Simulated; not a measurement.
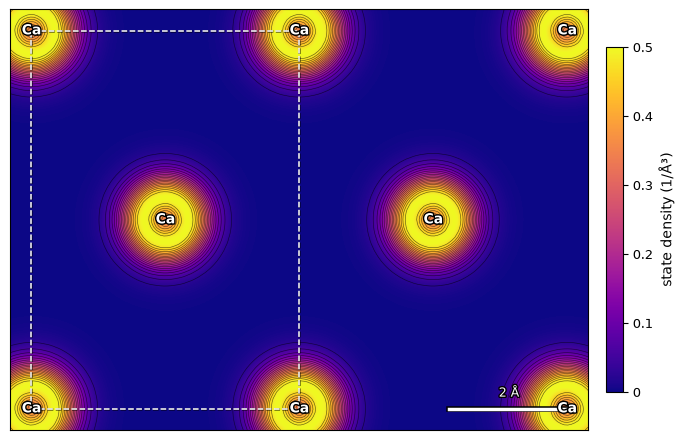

*Ca. Density of the Kohn–Sham states from −23.20 to −23.00 eV about the Fermi level (a separate group of bands (semicore or deep states)), scaled to one electron a cell: a map on the (011̄) plane of the conventional cell.*

Space group I4/mmm. This isn't the usual form at ambient conditions. The cell comes from a database of computed structures, not from a measurement.

The calculation used DFT PBE, scalar-relativistic, plane waves, PAW.

In a PAW calculation such maps are meaningful between the atoms, not at the nuclei.

**What is the character of these states?**

Löwdin projections on the PAW files' atomic orbitals give Ca 3p (over 95 %). The group holds 6 electrons when full, in the cell of the calculation (1 atoms). Little of the density lies between the atoms' surroundings.

Run time: 7.2 s on 1 thread of Arm Neoverse N1 (shared host), peak memory 0.33 GiB.
